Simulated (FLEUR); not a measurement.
# Ge2Mo: 5 runs along one coordinate

System: Ge2Mo (3 atoms in the cell).
Method: Kohn-Sham DFT of a periodic cell, r2SCAN, all-electron, no spin polarisation (FLEUR MaX-R8.1 (later development tree)).

The 5 runs differ only in the geometry, by an even scaling of the cell at fixed fractional positions. The structure derives from a Materials Project entry.

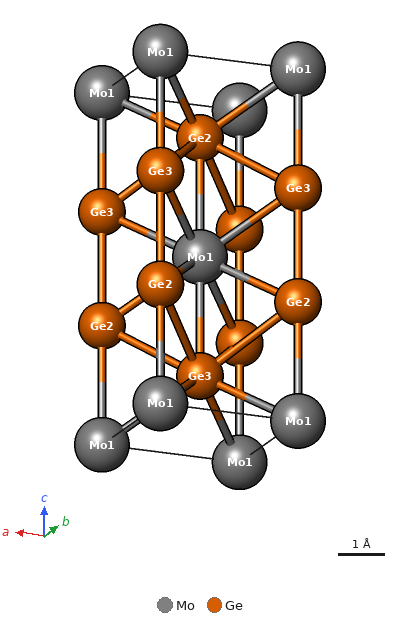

Figure 1. The structure of run 3 (ball-and-stick view of the cell 2 times as large as that of the calculation, set on its symmetry axes, seen at an oblique angle; atoms are numbered from 1 in the order of the input).

**Input of run 3**
```
<?xml version="1.0" encoding="UTF-8" standalone="no"?>
<fleurInput fleurInputVersion="0.39">
   <comment>
      Ge2Mo                                                                                               
   </comment>
   <calculationSetup>
      <cutoffs Kmax="4.36" Gmax="13.5" GmaxXC="13.5" numbands="0"/>
      <scfLoop itmax="80" minDistance="0.0001" maxIterBroyd="30" imix="Anderson" alpha="0.05" precondParam="0.0" spinf="2.0" sdNocoIR="T"/>
      <coreElectrons ctail="F" frcor="F" kcrel="0" coretail_lmax="0"/>
      <xcFunctional name="LibXC" relativisticCorrections="F">
         <LibXCName exchange="mgga_x_r2scan" correlation="mgga_c_r2scan"/>
         <AuxGGA exchange="117" correlation="130"/>
      </xcFunctional>
      <magnetism jspins="1"/>
      <soc l_soc="F" theta="0.0" phi="0.0" spav="F"/>
      <expertModes spex="0" secvar="F"/>
      <geometryOptimization l_f="F" forcealpha="1.0" forcemix="BFGS" epsdisp="0.00001" epsforce="0.00001"/>
      <ldaU l_linMix="F" mixParam="0.05" spinf="1.0"/>
   </calculationSetup>
   <cell>
      <bzIntegration valenceElectrons="58.0" mode="hist" fermiSmearingEnergy="0.00183747">
         <kPointListSelection listName="default-1"/>
         <!-- k-points included here -->
         <xi:include xmlns:xi="http://www.w3.org/2001/XInclude" href="kpts.xml"> </xi:include>
      </bzIntegration>
      <!-- symmetry operations included here -->
      <xi:include xmlns:xi="http://www.w3.org/2001/XInclude" href="sym.xml"> </xi:include>
      <bulkLattice scale="1.0000000000">
         <bravaisMatrix>
            <row-1>   -3.1371276581327736     3.1371276581327736     7.7350074413814403</row-1>
            <row-2>    3.1371276581327736    -3.1371276581327736     7.7350074413814403</row-2>
            <row-3>    3.1371276581327736     3.1371276581327736    -7.7350074413814403</row-3>
         </bravaisMatrix>
      </bulkLattice>
   </cell>
   <atomSpecies>
      <species name="Molybdenum (Mo)" element="Mo" atomicNumber="42">
         <mtSphere radius="2.33" gridPoints="793" logIncrement="0.016"/>
         <atomicCutoffs lmax="10" lnonsphr="10"/>
         <electronConfig flipSpins="F">
            <coreConfig>(1s1/2) (2s1/2) (2p1/2) (2p3/2) (3s1/2) (3p1/2) (3p3/2) (3d3/2) (3d5/2)</coreConfig>
            <valenceConfig>(4s1/2) (4p1/2) (4p3/2) (5s1/2) (4d3/2) (4d5/2)</valenceConfig>
            <stateOccupation state="(5s1/2)" spinUp="0.500000" spinDown="0.500000"/>
            <stateOccupation state="(4d3/2)" spinUp="1.000000" spinDown="1.000000"/>
            <stateOccupation state="(4d5/2)" spinUp="1.500000" spinDown="1.500000"/>
         </electronConfig>
         <energyParameters s="5" p="5" d="4" f="4"/>
         <lo type="SCLO" l="0" n="4" eDeriv="0"/>
         <lo type="SCLO" l="1" n="4" eDeriv="0"/>
         <lo type="SCLO" l="1" n="4" eDeriv="1"/>
         <lo type="SCLO" l="2" n="4" eDeriv="2"/>
         <lo type="SCLO" l="3" n="4" eDeriv="2"/>
      </species>
      <species name="Germanium (Ge)" element="Ge" atomicNumber="32">
         <mtSphere radius="2.25" gridPoints="767" logIncrement="0.016"/>
         <atomicCutoffs lmax="9" lnonsphr="9"/>
         <electronConfig flipSpins="F">
            <coreConfig>(1s1/2) (2s1/2) (2p1/2) (2p3/2)</coreConfig>
            <valenceConfig>(3s1/2) (3p1/2) (3p3/2) (4s1/2) (3d3/2) (3d5/2) (4p1/2) (4p3/2)</valenceConfig>
            <stateOccupation state="(4p1/2)" spinUp="0.333333" spinDown="0.333333"/>
            <stateOccupation state="(4p3/2)" spinUp="0.666667" spinDown="0.666667"/>
         </electronConfig>
         <energyParameters s="4" p="4" d="3" f="4"/>
         <lo type="SCLO" l="0" n="3" eDeriv="0"/>
         <lo type="SCLO" l="1" n="3" eDeriv="0"/>
         <lo type="SCLO" l="1" n="3" eDeriv="1"/>
         <lo type="HELO" l="2" n="4" eDeriv="0"/>
         <lo type="HELO" l="2" n="4" eDeriv="1"/>
         <lo type="SCLO" l="3" n="4" eDeriv="2"/>
      </species>
   </atomSpecies>
   <atomGroups>
      <atomGroup species="Molybdenum (Mo)">
         <relPos label="                   1">.0000000000 .0000000000 .0000000000</relPos>
         <force calculate="T" relaxXYZ="TTT"/>
      </atomGroup>
      <atomGroup species="Germanium (Ge)">
         <relPos label="                   2">.3383257100 .3383257100 .0000000000</relPos>
         <relPos label="                   3">-.3383257100 -.3383257100 .0000000000</relPos>
         <force calculate="T" relaxXYZ="TTT"/>
      </atomGroup>
   </atomGroups>
   <output dos="F" band="F" slice="F">
      <checks vchk="F" cdinf="F"/>
      <bandDOS minEnergy="-.5*Htr" maxEnergy="0.5*Htr" sigma="0.015" storeEVData="T"/>
      <vacuumDOS vacdos="F" integ="F" star="F" nstars="0" locx1="0.0" locy1="0.0" locx2="0.0" locy2="0.0" nstm="0" tworkf="0.0"/>
      <unfoldingBand unfoldBand="F" supercellX="1" supercellY="1" supercellZ="1"/>
      <plotting iplot="0" polar="F">
         <plot TwoD="T" vec1="  1.0  0.0  0.0" vec2="  0.0  1.0  0.0" vec3="  0.0  0.0  1.0" zero="  0.0  0.0  0.0" file="plot"/>
      </plotting>
      <chargeDensitySlicing numkpt="0" minEigenval="0.0" maxEigenval="0.0" nnne="0" pallst="F"/>
      <specialOutput eonly="F"/>
      <moessbauerParams electricFieldGradient="T" isomerShift="T" coreHyperfine="T" valenceHyperfine="T"/>
      <magneticCircularDichroism mcd="F" energyLo="-10.0" energyUp="0.0"/>
   </output>
  <!-- We include the file relax.xml here to enable relaxations (see documentation) -->
  <xi:include xmlns:xi="http://www.w3.org/2001/XInclude" href="relax.xml"> <xi:fallback/> </xi:include>
</fleurInput>
```

Command:
```bash
inpgen -f crystal.txt -profile fastHighL; fleur_MPI
```

Run 4 has the same physical settings and fractional positions; its lattice vectors (Å) are:
```
  -1.681942    1.681942    4.147054
   1.681942   -1.681942    4.147054
   1.681942    1.681942   -4.147054
```

**Results, with one run withheld**

| run | volume per atom (Å³) | free energy per atom, from the lowest run given (meV) |
| --- | --- | --- |
| 1 | 14.138 | 33.95 |
| 2 | 14.439 | 14.43 |
| 3 | 15.041 | 0.00 |
| 4 | 15.642 | ? |
| 5 | 15.943 | 27.50 |

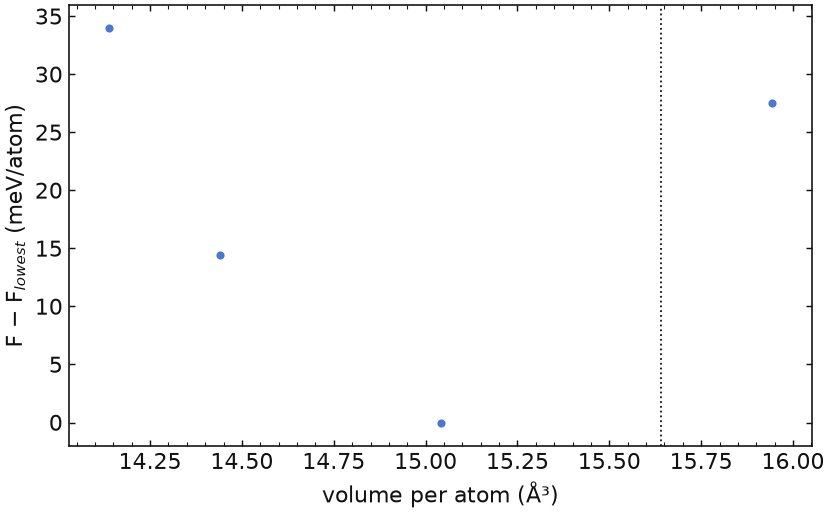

Figure 2. Free energy per atom of the runs given; the dotted line marks run 4.

Estimate the energy of run 4 from the others.

A quadratic polynomial in V^(−2/3) (the Birch–Murnaghan form), fitted to the 4 runs given, misses them by at most 0.10 meV per atom. With x = V^(−2/3) − 0.16541 Å⁻², it reads F = 1.1434 + 1846.8 x + 7.0805e+05 x² (meV per atom). At run 4 it gives 12.56 meV per atom, and the run itself gives 12.73. The fit has its minimum at 15.042 Å³ per atom, where V d²F/dV² gives 181 GPa. Cell shape and fractional positions are held, so this is the stiffness under even scaling; the relaxed bulk modulus wasn't computed.

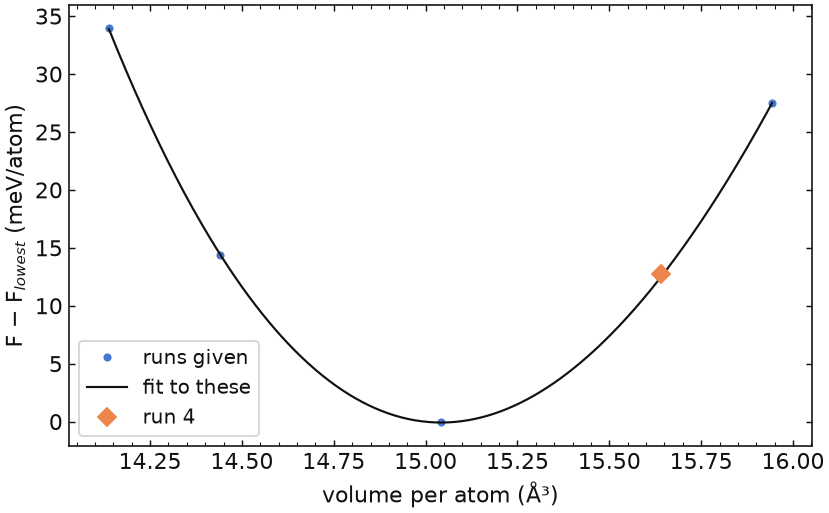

Figure 3. The fit and the withheld run.

**End of the output (run 4)**
```
[...]
The functional 'Perdew, Burke & Ernzerhof' is a correlation functional, it belongs to the 'GGA' family and is defined in the reference(s):
[1] J. P. Perdew, K. Burke, and M. Ernzerhof.,  Phys. Rev. Lett. 77, 3865 (1996)
[2] J. P. Perdew, K. Burke, and M. Ernzerhof.,  Phys. Rev. Lett. 78, 1396 (1997)
 Using same functional for VXC and EXC

 Iteration:    14   Distance:       0.00153504 me/bohr^3
The functional 'Hammer, Hansen, and Norskov' is an exchange functional, it belongs to the 'GGA' family and is defined in the reference(s):
[1] B. Hammer, L. B. Hansen, and J. K. Nørskov.,  Phys. Rev. B 59, 7413 (1999)
The functional 'Perdew, Burke & Ernzerhof' is a correlation functional, it belongs to the 'GGA' family and is defined in the reference(s):
[1] J. P. Perdew, K. Burke, and M. Ernzerhof.,  Phys. Rev. Lett. 77, 3865 (1996)
[2] J. P. Perdew, K. Burke, and M. Ernzerhof.,  Phys. Rev. Lett. 78, 1396 (1997)
 Using same functional for VXC and EXC

 Iteration:    15   Distance:       0.00110168 me/bohr^3
The functional 'Hammer, Hansen, and Norskov' is an exchange functional, it belongs to the 'GGA' family and is defined in the reference(s):
[1] B. Hammer, L. B. Hansen, and J. K. Nørskov.,  Phys. Rev. B 59, 7413 (1999)
The functional 'Perdew, Burke & Ernzerhof' is a correlation functional, it belongs to the 'GGA' family and is defined in the reference(s):
[1] J. P. Perdew, K. Burke, and M. Ernzerhof.,  Phys. Rev. Lett. 77, 3865 (1996)
[2] J. P. Perdew, K. Burke, and M. Ernzerhof.,  Phys. Rev. Lett. 78, 1396 (1997)
 Using same functional for VXC and EXC

 Iteration:    16   Distance:       0.00024184 me/bohr^3
The functional 'Hammer, Hansen, and Norskov' is an exchange functional, it belongs to the 'GGA' family and is defined in the reference(s):
[1] B. Hammer, L. B. Hansen, and J. K. Nørskov.,  Phys. Rev. B 59, 7413 (1999)
The functional 'Perdew, Burke & Ernzerhof' is a correlation functional, it belongs to the 'GGA' family and is defined in the reference(s):
[1] J. P. Perdew, K. Burke, and M. Ernzerhof.,  Phys. Rev. Lett. 77, 3865 (1996)
[2] J. P. Perdew, K. Burke, and M. Ernzerhof.,  Phys. Rev. Lett. 78, 1396 (1997)
 Using same functional for VXC and EXC

 Iteration:    17   Distance:       0.00005437 me/bohr^3

 ********************************************************************
 Run finished successfully
 Stop message:
   all done
 ********************************************************************
```

Run times: 5 timed runs behind this (r2SCAN equation of state; inputs of 3 atoms) took 6.2 to 7 min of wall time each (median 6.6 min), on one thread of Arm Neoverse V1. The hosts were shared, so the times are rough.
